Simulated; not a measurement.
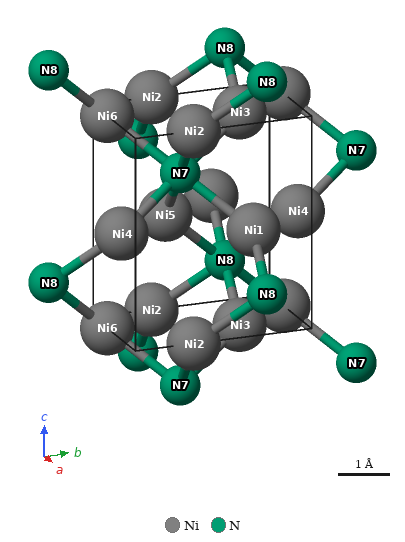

The input geometry (ball-and-stick view of the cell of the calculation, seen slightly off an axis; bonded neighbours outside the cell are drawn too; atoms are numbered from 1 in the order of the input). Near neighbours in the crystal (not all of them lie inside the picture): Ni has 2 N at 1.88 Å; N has 6 Ni at 1.88 Å.

## Ni3N: geometry relaxation (part 1 of 2)

- system: Ni3N (8 atoms in the cell)
- method: DFT, PBE, plane waves, PAW, no spin polarisation

The structure derives from a Materials Project entry. Figures and captions count atoms from 1; the log counts them from 0 in places.

Input file
```yaml
crystal:
  lattice:
    - [4.6230708951, 0.0, 0.0]
    - [-2.3115354476, 4.0036968386, 0.0]
    - [0.0, 0.0, 4.2869037514]
  atoms:
    - { symbol: Ni, position: [0.0, 0.6698113992, 0.5] }
    - { symbol: Ni, position: [0.0, 0.3301886008, 0.0] }
    - { symbol: Ni, position: [0.6698113992, 0.6698113992, 0.0] }
    - { symbol: Ni, position: [0.6698113992, 0.0, 0.5] }
    - { symbol: Ni, position: [0.3301886008, 0.3301886008, 0.5] }
    - { symbol: Ni, position: [0.3301886008, 0.0, 0.0] }
    - { symbol: "N", position: [0.6666666667, 0.3333333333, 0.75] }
    - { symbol: "N", position: [0.3333333333, 0.6666666667, 0.25] }
basis:
  ecutwfc: 420
kpoints:
  mp_grid: { grid: [6, 6, 4] }
hamiltonian:
  xc: pbe
scf:
  occupations: { method: fermi_dirac, width: 0.15 }
output:
  forces: true
  stress: true
  eigenvalues: true
relax:
  adjacent_minimum: "off"
  f_tol: 0.001
  max_steps: 60
  cell: { stress_tol: 0.01 }
```

Launched with:
```bash
dft run input.yaml --threads 1 --pin off --max-ram 2560MiB --backend cpu --events-out ev --progress --plain --runs-dir out
```

Log
```
band count auto-derived: 72 (N_el = 118.0; filled up to band 59; 71 by the electrons, moments and atoms)
Engine: dft, aarch64-unknown-linux-gnu
Pseudopotentials: kind: paw
Pseudopotential: Ni, paw, valence charge 18, recommended cutoff 420 eV (normal), Ni.paw
Pseudopotential: N, paw, valence charge 5, recommended cutoff 420 eV (normal), N.paw
Functional definition: PBE
  parameter kappa = 0.804
  parameter beta = 0.06672455060314922
  exchange = pbe_x(kappa = kappa, mu = beta*pi^2/3)
  correlation = pbe_c(beta = beta)
Crystal: 8 atoms, lattice volume = 79.348 Å³
Basis set: ecut = 420 eV, 1557 PW (Γ), exchange–correlation on 64×64×60 points (8 copies of the dense FFT grid, shifted against one another)
Bands: 72, of which v1, the nominal top of the filled ones, is band 59 counted from 1 (58 counted from 0)
Symmetry: 12 space group operations
Space group: P6322 (ITA 182), of the structure as read, at distance tolerance 4.3e-5 Å
k-points: 21 of 144 (time reversal used)
Non-local potential: Ni, projectors of the file, l = 0: 3, l = 1: 2, l = 2: 3, l = 3: 1
Non-local potential: N, projectors of the file, l = 0: 2, l = 1: 2, l = 2: 1
PAW form: soft (Blöchl's): semilocal exchange-correlation on the pseudo side does not see the compensation charge
PAW one-centre angular grid: Ni, 590 points (default); XC on 64 Gauss nodes
PAW one-centre angular grid: N, 110 points (default); XC on 64 Gauss nodes
Initial density: superposition of atomic densities (neutral atoms: chi_scale 0, normalization atom), corrected by the library's trained network
Initial wavefunctions: pseudopotential atomic-orbital guess
Functional: x = pbe(κ = 0.804, μ = 0.2195149727645171), c = pbe(β = 0.06672455060314922)
SCF iter   1: F=—  HF=-35806.160967 eV  |F-HF|=—  |Δ(HF+E_count)|=         —  Δρ=1.21e-2  dr2=2.61e-2  ethr=1.77e-3  ⟨swp⟩=5.0  Hψ=4492  notcnv=0  defer=47
preconditioner: auto → Kerker (q_TF=auto, 2.915 Å⁻¹)  [metal: Δε(μ)=0.010 eV  Ē_g=8.688 eV  σ=0.150 eV  W_gap=0.02  n_scr=26 (ndim 8)  ℏωp=34.9 eV  f_vac=0.000  D(μ)=5.19/eV (n_scr^D=58)]
SCF iter   2: F=—  HF=-35806.152387 eV  |F-HF|=—  |Δ(HF+E_count)|=   8.58e-3  Δρ=5.01e-3  dr2=6.12e-3  ethr=2.21e-5  ⟨swp⟩=2.1  Hψ=2860  notcnv=0  defer=45
SCF iter   3: F=—  HF=-35806.150873 eV  |F-HF|=—  |Δ(HF+E_count)|=   1.51e-3  Δρ=9.75e-4  dr2=4.76e-4  ethr=5.19e-6  ⟨swp⟩=2.3  Hψ=1944  notcnv=0  defer=45
SCF iter   4: F=—  HF=-35806.150880 eV  |F-HF|=—  |Δ(HF+E_count)|=   6.56e-6  Δρ=4.80e-4  dr2=1.02e-4  ethr=4.03e-7  ⟨swp⟩=2.5  Hψ=2761  notcnv=0  defer=45
SCF iter   5: F=—  HF=-35806.150848 eV  |F-HF|=—  |Δ(HF+E_count)|=   3.16e-5  Δρ=1.12e-4  dr2=6.55e-6  ethr=8.65e-8  ⟨swp⟩=2.0  Hψ=2049  notcnv=0  defer=45
SCF iter   6: F=—  HF=-35806.150867 eV  |F-HF|=—  |Δ(HF+E_count)|=   1.88e-5  Δρ=2.91e-5  dr2=4.01e-7  ethr=5.55e-9  ⟨swp⟩=2.4  Hψ=2431  notcnv=0  defer=45
SCF iter   7: F=-35806.150867 eV  HF=-35806.150867 eV  |F-HF|=5.74e-9  |Δ(HF+E_count)|=   7.02e-8  Δρ=6.01e-6  dr2=2.37e-8  ethr=8.47e-11  ⟨swp⟩=10.0  Hψ=7066  notcnv=0
SCF 1 converged in 7 iterations: F = -35806.150867 eV  dr2 = 2.37e-8
  greatest PAW one-centre occupation: 1.001 electrons in one spin orbital (limit 2), on the Ni atom at site 4 (counted from 0), in its partial waves of l = 1
relax step   1: F+E_penalty+E_count = -35806.15086702 eV  Δ(F+E_penalty+E_count) = +0.000e0 eV  max|allowed force component| = 6.937e-3 eV/Å  Δτ_max = 0.0000 Å  P = +0.588 GPa  Ω = 79.348 Å³  (7 SCF iters, dr2 threshold 1.00e-7 eV, accepted)
Crystal: 8 atoms, lattice volume = 79.466 Å³
Initial density: handed on by an earlier stage of this run
Initial wavefunctions: those handed on with the density
iter 1 solved again at ethr=5.78e-8 eV; its pass at ethr=3.10e-3 eV (dr2=6.82e-5 eV) is discarded
SCF iter   1: F=—  HF=-35806.151397 eV  |F-HF|=—  |Δ(HF+E_count)|=         —  Δρ=3.26e-4  dr2=7.03e-5  ethr=5.78e-8  ⟨swp⟩=3.3  Hψ=6313  notcnv=0
preconditioner: auto → Kerker (q_TF=auto, 2.914 Å⁻¹)  [metal: Δε(μ)=0.012 eV  Ē_g=8.682 eV  σ=0.150 eV  W_gap=0.02  n_scr=26 (ndim 8)  ℏωp=34.9 eV  f_vac=0.000  D(μ)=5.34/eV (n_scr^D=70)]
SCF iter   2: F=—  HF=-35806.151387 eV  |F-HF|=—  |Δ(HF+E_count)|=   1.03e-5  Δρ=1.68e-4  dr2=2.89e-5  ethr=5.78e-8  ⟨swp⟩=1.0  Hψ=1512  notcnv=0
SCF iter   3: F=—  HF=-35806.151379 eV  |F-HF|=—  |Δ(HF+E_count)|=   7.84e-6  Δρ=4.95e-5  dr2=3.66e-6  ethr=2.45e-8  ⟨swp⟩=3.0  Hψ=2400  notcnv=0
iter 4 did not close the SCF: its close was put off for the readings that it lacked (scf_convergence_deferred on its scf_iter line)
SCF iter   4: F=-35806.151378 eV  HF=-35806.151378 eV  |F-HF|=4.96e-7  |Δ(HF+E_count)|=   9.87e-7  Δρ=3.02e-5  dr2=6.65e-7  ethr=3.10e-9  ⟨swp⟩=2.0  Hψ=2084  notcnv=0
iter 5 did not close the SCF: its close was put off for the readings that it lacked (scf_convergence_deferred on its scf_iter line)
SCF iter   5: F=-35806.151378 eV  HF=-35806.151378 eV  |F-HF|=6.50e-9  |Δ(HF+E_count)|=   1.42e-7  Δρ=5.06e-6  dr2=2.13e-8  ethr=5.64e-10  ⟨swp⟩=2.3  Hψ=2163  notcnv=0
SCF iter   6: F=-35806.151378 eV  HF=-35806.151378 eV  |F-HF|=7.93e-10  |Δ(HF+E_count)|=  8.66e-10  Δρ=2.32e-6  dr2=3.15e-9  ethr=1.81e-11  ⟨swp⟩=2.1  Hψ=4638  notcnv=0
SCF 2 converged in 6 iterations: F = -35806.151378 eV  dr2 = 3.15e-9
  greatest PAW one-centre occupation: 1.001 electrons in one spin orbital (limit 2), on the Ni atom at site 5 (counted from 0), in its partial waves of l = 1
relax step   2: F+E_penalty+E_count = -35806.15137785 eV  Δ(F+E_penalty+E_count) = -5.108e-4 eV  max|allowed force component| = 7.450e-3 eV/Å  Δτ_max = 0.0006 Å  P = +0.293 GPa  Ω = 79.466 Å³  energy of the carried Pulay correction = -2.351e-4 eV  (6 SCF iters, dr2 threshold 8.00e-7 eV, accepted)
Crystal: 8 atoms, lattice volume = 79.605 Å³
iter 1 solved again at ethr=1.45e-7 eV; its pass at ethr=3.10e-3 eV (dr2=1.72e-4 eV) is discarded
SCF iter   1: F=—  HF=-35806.151728 eV  |F-HF|=—  |Δ(HF+E_count)|=         —  Δρ=6.09e-4  dr2=1.95e-4  ethr=1.45e-7  ⟨swp⟩=3.0  Hψ=6958  notcnv=0
preconditioner: auto → Kerker (q_TF=auto, 2.913 Å⁻¹)  [metal: Δε(μ)=0.012 eV  Ē_g=8.659 eV  σ=0.150 eV  W_gap=0.02  n_scr=26 (ndim 8)  ℏωp=34.8 eV  f_vac=0.000  D(μ)=5.38/eV (n_scr^D=70)]
SCF iter   2: F=—  HF=-35806.151695 eV  |F-HF|=—  |Δ(HF+E_count)|=   3.22e-5  Δρ=3.18e-4  dr2=8.01e-5  ethr=1.45e-7  ⟨swp⟩=1.0  Hψ=1512  notcnv=0
SCF iter   3: F=—  HF=-35806.151675 eV  |F-HF|=—  |Δ(HF+E_count)|=   2.06e-5  Δρ=7.85e-5  dr2=8.40e-6  ethr=6.79e-8  ⟨swp⟩=2.7  Hψ=2304  notcnv=0
SCF iter   4: F=—  HF=-35806.151673 eV  |F-HF|=—  |Δ(HF+E_count)|=   1.99e-6  Δρ=5.17e-5  dr2=1.70e-6  ethr=7.12e-9  ⟨swp⟩=2.0  Hψ=2075  notcnv=0
iter 5 did not close the SCF: its close was put off for the readings that it lacked (scf_convergence_deferred on its scf_iter line)
SCF iter   5: F=-35806.151672 eV  HF=-35806.151672 eV  |F-HF|=3.67e-8  |Δ(HF+E_count)|=   3.60e-7  Δρ=9.79e-6  dr2=8.23e-8  ethr=1.44e-9  ⟨swp⟩=2.0  Hψ=2045  notcnv=0
SCF iter   6: F=-35806.151672 eV  HF=-35806.151672 eV  |F-HF|=3.06e-9  |Δ(HF+E_count)|=   1.06e-8  Δρ=3.73e-6  dr2=8.99e-9  ethr=6.97e-11  ⟨swp⟩=2.5  Hψ=4946  notcnv=0
SCF 3 converged in 6 iterations: F = -35806.151672 eV  dr2 = 8.99e-9
  greatest PAW one-centre occupation: 1.001 electrons in one spin orbital (limit 2), on the Ni atom at site 2 (counted from 0), in its partial waves of l = 1
relax step   3: F+E_penalty+E_count = -35806.15167230 eV  Δ(F+E_penalty+E_count) = -2.944e-4 eV  max|allowed force component| = 8.038e-3 eV/Å  Δτ_max = 0.0008 Å  P = -0.045 GPa  Ω = 79.605 Å³  energy of the carried Pulay correction = -5.101e-4 eV  (6 SCF iters, dr2 threshold 8.00e-7 eV, accepted)
Crystal: 8 atoms, lattice volume = 79.617 Å³
iter 1 solved again at ethr=2.79e-8 eV; its pass at ethr=3.10e-3 eV (dr2=3.29e-5 eV) is discarded
SCF iter   1: F=—  HF=-35806.151687 eV  |F-HF|=—  |Δ(HF+E_count)|=         —  Δρ=1.88e-4  dr2=3.15e-5  ethr=2.79e-8  ⟨swp⟩=1.9  Hψ=4731  notcnv=0
preconditioner: auto → Kerker (q_TF=auto, 2.913 Å⁻¹)  [metal: Δε(μ)=0.015 eV  Ē_g=8.658 eV  σ=0.150 eV  W_gap=0.02  n_scr=26 (ndim 8)  ℏωp=34.8 eV  f_vac=0.000  D(μ)=5.38/eV (n_scr^D=70)]
SCF iter   2: F=—  HF=-35806.151677 eV  |F-HF|=—  |Δ(HF+E_count)|=   1.05e-5  Δρ=1.07e-4  dr2=1.45e-5  ethr=2.67e-8  ⟨swp⟩=1.0  Hψ=1512  notcnv=0
SCF iter   3: F=—  HF=-35806.151678 eV  |F-HF|=—  |Δ(HF+E_count)|=   1.32e-6  Δρ=1.85e-5  dr2=5.64e-7  ethr=1.23e-8  ⟨swp⟩=2.1  Hψ=1979  notcnv=0
SCF iter   4: F=—  HF=-35806.151664 eV  |F-HF|=—  |Δ(HF+E_count)|=   1.41e-5  Δρ=9.08e-6  dr2=5.41e-8  ethr=4.78e-10  ⟨swp⟩=2.0  Hψ=2117  notcnv=0
SCF iter   5: F=—  HF=-35806.151664 eV  |F-HF|=—  |Δ(HF+E_count)|=   1.15e-8  Δρ=4.50e-6  dr2=9.95e-9  ethr=4.59e-11  ⟨swp⟩=2.0  Hψ=2250  notcnv=0
SCF iter   6: F=-35806.151664 eV  HF=-35806.151664 eV  |F-HF|=2.98e-10  |Δ(HF+E_count)|=   1.83e-9  Δρ=1.24e-6  dr2=6.94e-10  ethr=5.19e-12  ⟨swp⟩=4.2  Hψ=5430  notcnv=0
SCF 4 converged in 6 iterations: F = -35806.151664 eV  dr2 = 6.94e-10
relax step   4: F+E_penalty+E_count = -35806.15166390 eV  Δ(F+E_penalty+E_count) = +8.400e-6 eV  max|allowed force component| = 2.229e-3 eV/Å  Δτ_max = 0.0006 Å  P = -0.044 GPa  Ω = 79.617 Å³  energy of the carried Pulay correction = -5.338e-4 eV  (6 SCF iters, dr2 threshold 6.12e-9 eV, accepted)
Crystal: 8 atoms, lattice volume = 79.604 Å³
iter 1 solved again at ethr=2.50e-9 eV; its pass at ethr=3.10e-3 eV (dr2=2.95e-6 eV) is discarded
SCF iter   1: F=—  HF=-35806.151695 eV  |F-HF|=—  |Δ(HF+E_count)|=         —  Δρ=6.58e-5  dr2=2.76e-6  ethr=2.50e-9  ⟨swp⟩=2.0  Hψ=5726  notcnv=0
preconditioner: auto → Kerker (q_TF=auto, 2.913 Å⁻¹)  [metal: Δε(μ)=0.015 eV  Ē_g=8.660 eV  σ=0.150 eV  W_gap=0.03  n_scr=26 (ndim 8)  ℏωp=34.8 eV  f_vac=0.000  D(μ)=5.38/eV (n_scr^D=70)]
SCF iter   2: F=—  HF=-35806.151692 eV  |F-HF|=—  |Δ(HF+E_count)|=   3.19e-6  Δρ=3.32e-5  dr2=1.05e-6  ethr=2.34e-9  ⟨swp⟩=1.0  Hψ=1512  notcnv=0
SCF iter   3: F=—  HF=-35806.151692 eV  |F-HF|=—  |Δ(HF+E_count)|=   2.56e-7  Δρ=6.18e-6  dr2=7.64e-8  ethr=8.94e-10  ⟨swp⟩=2.5  Hψ=2160  notcnv=0
SCF iter   4: F=—  HF=-35806.151692 eV  |F-HF|=—  |Δ(HF+E_count)|=   2.19e-8  Δρ=3.55e-6  dr2=7.93e-9  ethr=6.47e-11  ⟨swp⟩=2.0  Hψ=2071  notcnv=0
iter 5 did not close the SCF: its close was put off for the readings that it lacked (scf_convergence_deferred on its scf_iter line)
SCF iter   5: F=-35806.151692 eV  HF=-35806.151692 eV  |F-HF|=9.82e-10  |Δ(HF+E_count)|=   1.82e-9  Δρ=1.49e-6  dr2=1.11e-9  ethr=6.72e-12  ⟨swp⟩=2.2  Hψ=2467  notcnv=0
SCF iter   6: F=-35806.151692 eV  HF=-35806.151692 eV  |F-HF|=1.46e-11  |Δ(HF+E_count)|=  2.76e-10  Δρ=3.57e-7  dr2=7.58e-11  ethr=1.00e-12  ⟨swp⟩=2.4  Hψ=5025  notcnv=0
SCF 5 converged in 6 iterations: F = -35806.151692 eV  dr2 = 7.58e-11
  greatest PAW one-centre occupation: 1.001 electrons in one spin orbital (limit 2), on the Ni atom at site 0 (counted from 0), in its partial waves of l = 1
relax step   5: F+E_penalty+E_count = -35806.15169192 eV  Δ(F+E_penalty+E_count) = -2.802e-5 eV  max|allowed force component| = 1.413e-5 eV/Å  Δτ_max = 0.0001 Å  P = -0.001 GPa  Ω = 79.604 Å³  energy of the carried Pulay correction = -5.090e-4 eV  (6 SCF iters, dr2 threshold 6.14e-9 eV, accepted)
Initial wavefunctions: pseudopotential atomic-orbital guess (no wavefunctions were taken with the density)
iter 1 solved again at ethr=7.27e-8 eV; its pass at ethr=3.10e-3 eV (dr2=8.58e-5 eV) is discarded
SCF iter   1: F=—  HF=-35806.151719 eV  |F-HF|=—  |Δ(HF+E_count)|=         —  Δρ=4.15e-4  dr2=2.86e-6  ethr=7.27e-8  ⟨swp⟩=3.2  Hψ=9059  notcnv=0
SCF iter   2: F=—  HF=-35806.152060 eV  |F-HF|=—  |Δ(HF+E_count)|=   3.41e-4  Δρ=2.11e-4  dr2=7.45e-7  ethr=2.43e-9  ⟨swp⟩=1.7  Hψ=1957  notcnv=0
SCF iter   3: F=—  HF=-35806.152162 eV  |F-HF|=—  |Δ(HF+E_count)|=   1.01e-4  Δρ=4.59e-6  dr2=8.69e-9  ethr=6.31e-10  ⟨swp⟩=1.0  Hψ=1512  notcnv=0
SCF iter   4: F=—  HF=-35806.152162 eV  |F-HF|=—  |Δ(HF+E_count)|=   1.96e-9  Δρ=1.21e-6  dr2=6.52e-10  ethr=7.37e-12  ⟨swp⟩=2.0  Hψ=2525  notcnv=0
SCF iter   5: F=—  HF=-35806.152162 eV  |F-HF|=—  |Δ(HF+E_count)|=  1.46e-11  Δρ=2.31e-7  dr2=2.08e-11  ethr=1.00e-12  ⟨swp⟩=2.6  Hψ=2282  notcnv=0
SCF iter   6: F=—  HF=-35806.152162 eV  |F-HF|=—  |Δ(HF+E_count)|=  2.91e-11  Δρ=9.38e-8  dr2=4.36e-12  ethr=1.00e-12  ⟨swp⟩=5.9  Hψ=6814  notcnv=0
SCF iter   7: F=-35806.152162 eV  HF=-35806.152162 eV  |F-HF|=1.46e-11  |Δ(HF+E_count)|=  7.28e-12  Δρ=1.33e-8  dr2=1.41e-13  ethr=1.00e-12  ⟨swp⟩=4.9  Hψ=5963  notcnv=0
SCF 6 converged in 7 iterations: F = -35806.152162 eV  dr2 = 1.41e-13
relax step   6: F+E_penalty+E_count = -35806.15216169 eV  Δ(F+E_penalty+E_count) = -4.698e-4 eV  max|allowed force component| = 4.109e-5 eV/Å  Δτ_max = 0.0000 Å  P = +0.008 GPa  Ω = 79.604 Å³  stress off target by 2.20e-2 GPa  SCF on the basis re-selected at this cell (its energy is not comparable with the rows above)  (7 SCF iters)
basis re-selected at this cell: Δ(F+E_penalty+E_count) = -4.698e-4 eV, ΔP = +0.009 GPa vs the last step (what re-selecting the basis moved, of the pressure what is left beyond the Pulay correction that the steps carried, after the strain that the cell walked since its last selection, with what the two solves' SCF thresholds leave and, on support functions, any second-order correction that the steps lacked; it is no measure of the basis error at this ecutwfc). This SCF's stress stands 2.20e-2 GPa from its target on what of the cell is left free (relax.cell.stress_tol is 1.00e-2 GPa) and its largest allowed force component is 4.11e-5 eV/Å (relax.f_tol is 1.00e-3 eV/Å): not within both, so this SCF does not close the relaxation
Crystal: 8 atoms, lattice volume = 79.608 Å³
iter 1 solved again at ethr=1.42e-10 eV; its pass at ethr=3.10e-3 eV (dr2=1.67e-7 eV) is discarded
SCF iter   1: F=—  HF=-35806.152158 eV  |F-HF|=—  |Δ(HF+E_count)|=         —  Δρ=2.25e-5  dr2=2.47e-7  ethr=1.42e-10  ⟨swp⟩=3.0  Hψ=6950  notcnv=0
preconditioner: auto → Kerker (q_TF=auto, 2.913 Å⁻¹)  [metal: Δε(μ)=0.015 eV  Ē_g=8.659 eV  σ=0.150 eV  W_gap=0.03  n_scr=26 (ndim 8)  ℏωp=34.8 eV  f_vac=0.000  D(μ)=5.38/eV (n_scr^D=70)]
SCF iter   2: F=—  HF=-35806.152155 eV  |F-HF|=—  |Δ(HF+E_count)|=   2.92e-6  Δρ=1.16e-5  dr2=1.01e-7  ethr=1.42e-10  ⟨swp⟩=2.0  Hψ=1624  notcnv=0
SCF iter   3: F=—  HF=-35806.152155 eV  |F-HF|=—  |Δ(HF+E_count)|=   2.52e-8  Δρ=2.65e-6  dr2=9.67e-9  ethr=8.60e-11  ⟨swp⟩=2.7  Hψ=2271  notcnv=0
SCF iter   4: F=—  HF=-35806.152155 eV  |F-HF|=—  |Δ(HF+E_count)|=   2.28e-9  Δρ=1.71e-6  dr2=1.75e-9  ethr=8.20e-12  ⟨swp⟩=2.0  Hψ=2064  notcnv=0
iter 5 did not close the SCF: its close was put off for the readings that it lacked (scf_convergence_deferred on its scf_iter line)
SCF iter   5: F=-35806.152155 eV  HF=-35806.152155 eV  |F-HF|=5.09e-11  |Δ(HF+E_count)|=  3.64e-10  Δρ=4.19e-7  dr2=1.20e-10  ethr=1.49e-12  ⟨swp⟩=2.0  Hψ=2070  notcnv=0
SCF iter   6: F=-35806.152155 eV  HF=-35806.152155 eV  |F-HF|=2.18e-11  |Δ(HF+E_count)|=  7.28e-12  Δρ=1.23e-7  dr2=1.18e-11  ethr=1.00e-12  ⟨swp⟩=3.0  Hψ=4936  notcnv=0
SCF 7 converged in 6 iterations: F = -35806.152155 eV  dr2 = 1.18e-11
relax step   7: F+E_penalty+E_count = -35806.15215517 eV  Δ(F+E_penalty+E_count) = +6.522e-6 eV  max|allowed force component| = 9.745e-7 eV/Å  Δτ_max = 0.0000 Å  P = +0.000 GPa  Ω = 79.608 Å³  energy of the carried Pulay correction = -7.250e-6 eV  (6 SCF iters, dr2 threshold 1.21e-9 eV, accepted)
iter 1 solved again at ethr=7.04e-8 eV; its pass at ethr=3.10e-3 eV (dr2=8.31e-5 eV) is discarded
SCF iter   1: F=—  HF=-35806.152163 eV  |F-HF|=—  |Δ(HF+E_count)|=         —  Δρ=1.81e-6  dr2=8.41e-10  ethr=7.04e-8  ⟨swp⟩=3.1  Hψ=9072  notcnv=0
eigensolver tolerance schedule: the retry pair's looser diagonalisation over-reported the residual by 98801.79 of it (diagonalisation noise at an unbounded share of the residual, at the tolerance the schedule requests for it); recorded, not acted on — ethr = c·dr2/N_el stays at c = 1.0e-1
SCF iter   2: F=—  HF=-35806.152169 eV  |F-HF|=—  |Δ(HF+E_count)|=   6.70e-6  Δρ=1.40e-6  dr2=5.36e-10  ethr=1.00e-12  ⟨swp⟩=4.1  Hψ=4564  notcnv=0
SCF iter   3: F=—  HF=-35806.152169 eV  |F-HF|=—  |Δ(HF+E_count)|=  4.37e-11  Δρ=9.23e-7  dr2=1.74e-10  ethr=1.00e-12  ⟨swp⟩=1.0  Hψ=1512  notcnv=0
SCF iter   4: F=—  HF=-35806.152169 eV  |F-HF|=—  |Δ(HF+E_count)|=  9.46e-11  Δρ=3.54e-7  dr2=5.25e-11  ethr=1.00e-12  ⟨swp⟩=2.0  Hψ=2254  notcnv=0
SCF iter   5: F=—  HF=-35806.152169 eV  |F-HF|=—  |Δ(HF+E_count)|=  1.46e-11  Δρ=2.41e-7  dr2=2.29e-11  ethr=1.00e-12  ⟨swp⟩=1.0  Hψ=1512  notcnv=0
iter 6 did not close the SCF: its close was put off for the readings that it lacked (scf_convergence_deferred on its scf_iter line)
SCF iter   6: F=-35806.152169 eV  HF=-35806.152169 eV  |F-HF|=0.00e0  |Δ(HF+E_count)|=  7.28e-12  Δρ=7.68e-8  dr2=2.20e-12  ethr=1.00e-12  ⟨swp⟩=1.0  Hψ=1512  notcnv=0
iter 7 did not close the SCF: its close was put off for the readings that it lacked (scf_convergence_deferred on its scf_iter line)
SCF iter   7: F=-35806.152169 eV  HF=-35806.152169 eV  |F-HF|=7.28e-12  |Δ(HF+E_count)|=  1.46e-11  Δρ=1.01e-8  dr2=5.97e-14  ethr=1.00e-12  ⟨swp⟩=1.0  Hψ=1512  notcnv=0
iter 8 did not close the SCF: its close was put off for the readings that it lacked (scf_convergence_deferred on its scf_iter line)
SCF iter   8: F=-35806.152169 eV  HF=-35806.152169 eV  |F-HF|=7.28e-12  |Δ(HF+E_count)|=  7.28e-12  Δρ=5.93e-9  dr2=1.56e-14  ethr=1.00e-12  ⟨swp⟩=1.0  Hψ=1512  notcnv=0
iter 9 did not close the SCF: its close was put off for the readings that it lacked (scf_convergence_deferred on its scf_iter line)
SCF iter   9: F=-35806.152169 eV  HF=-35806.152169 eV  |F-HF|=7.28e-12  |Δ(HF+E_count)|=  1.46e-11  Δρ=5.05e-9  dr2=9.27e-15  ethr=1.00e-12  ⟨swp⟩=1.0  Hψ=1512  notcnv=0
SCF iter  10: F=-35806.152169 eV  HF=-35806.152169 eV  |F-HF|=0.00e0  |Δ(HF+E_count)|=  1.46e-11  Δρ=6.97e-10  dr2=1.82e-16  ethr=1.00e-12  ⟨swp⟩=2.1  Hψ=4407  notcnv=0
SCF 8 converged in 10 iterations: F = -35806.152169 eV  dr2 = 1.82e-16
relax step   8: F+E_penalty+E_count = -35806.15216927 eV  Δ(F+E_penalty+E_count) = -1.410e-5 eV  max|allowed force component| = 1.056e-6 eV/Å  Δτ_max = 0.0000 Å  P = +0.000 GPa  Ω = 79.608 Å³  stress off target by 3.75e-4 GPa  SCF on the basis re-selected at this cell (its energy is not comparable with the rows above)  (10 SCF iters)
```

Timing: the PBE cell relaxation behind this (8 atoms in its input) took 3.3 min on one thread of Arm Neoverse N1, with a peak memory of 0.37 GiB. The host was shared with other jobs. The program was a development build.
